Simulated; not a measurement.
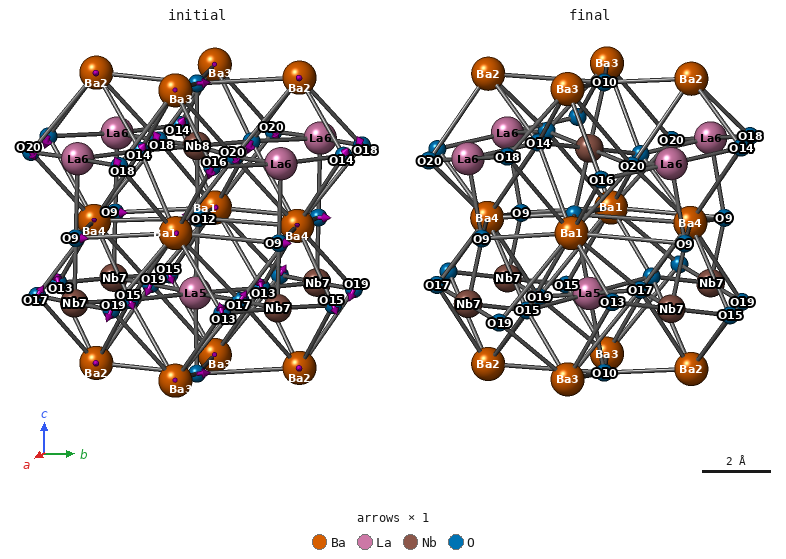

The structure of solid Ba2LaNbO6 (set up in P1) before (left) and after (right) a relaxation, at one scale. The purple arrows give the displacements, at their true length.

The picture is a ball-and-stick view of the atoms within 5.8 Å of the atom that moves most (axes of the cell of the calculation), seen slightly off an axis.

These are results of DFT PBEsol, scalar-relativistic, plane waves, PAW, not measurements. (plane-wave cutoff 420 eV; k-point mesh 2 × 2 × 2; occupations gaussian; smearing width 0.02 eV; mesh shifted by (0.5, 0.5, 0.5); no spin polarisation; atoms relaxed in a fixed cell; force threshold 0.03 eV/Å; at most 25 steps)

**Describe what moved and what it gained.**

O12 moves most: 0.50 Å roughly along [1 −3 1]. By element the largest moves are O 0.50 Å, Ba 0.18 Å, La 0.08 Å, Nb 0.08 Å. The cell stays as it was. Among the contacts that change: Ba2–O16 3.023 → 3.528 Å, Ba2–O13 3.010 → 3.499 Å, Ba4–O12 2.987 → 3.462 Å, Ba1–O19 3.060 → 3.532 Å. Bond angles that change, for instance: La6–O9–Nb7 179.3° → 156.8°, La5–O12–Nb8 176.6° → 156.8°, La5–O17–Nb7 178.2° → 158.7°. The space group (tolerance 0.01 Å) goes from P1 (No. 1) to P2_1/c (No. 14). Over 8 accepted moves (10 points after the start) the energy falls by 0.991 eV per cell of the calculation. The largest force component goes from 2 to 0.0045 eV/Å. The line search rejected the trial steps at points 7, 9 of the run, counted from 0. The forces were under the threshold at step 6 (counted from 0), but the run went on from there. The run took 44 s on 8 threads of Arm Neoverse V1 (shared host), peak memory 1 GiB.
